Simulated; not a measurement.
MgS

```
Mg S
1.0
     4.05462    0.00000    0.00000
    -2.02731    3.51141    0.00000
     0.00000    0.00000    6.49098
Mg S
2 2
Direct
  0.66667 0.33333 0.49703
  0.33333 0.66667 0.99703
  0.33333 0.66667 0.37797
  0.66667 0.33333 0.87797
```

Space group P6₃mc; a structure taken from a database or generated by program, which may or may not match a known phase.

These are results of DFT PBE, scalar-relativistic, plane waves, PAW, not measurements.

Question: Predict the valence pseudo-density and electron localisation function between the atoms.

Answer: Mg–S (2.47 Å): ρ at the midpoint is about 0.36 e/Å³; the ELF peaks at about 0.90 in the valence shell of S, 0.9 Å from its nucleus, and falls to about 0.05 next to Mg; a closed-shell, largely ionic contact.

Question: Metal or insulator at this level of theory?

Answer: It is gapped, with a Kohn–Sham gap of 3.4 eV at the computed k-points, an upper bound to the gap of this method.

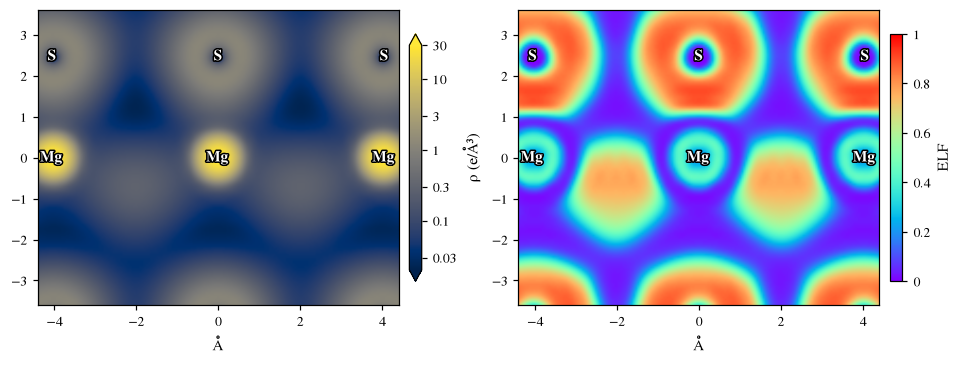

Computed valence pseudo-density and electron localisation function on the (010) plane of the conventional cell, in this order. 

Core electrons are frozen (PAW), and the valence fields are smoothed inside the atomic spheres.

The PBE cell relaxation behind this (4 atoms in its input) took 8.3 s (wall time) on one thread of Intel Xeon 6975P-C (Granite Rapids), with a peak memory of 0.41 GiB. Command: `dft run input.yaml --threads 1 --pin off --max-ram 2560MiB --backend cpu --events-out ev --progress --plain --runs-dir out`. The host was shared with other jobs. The program was a development build.
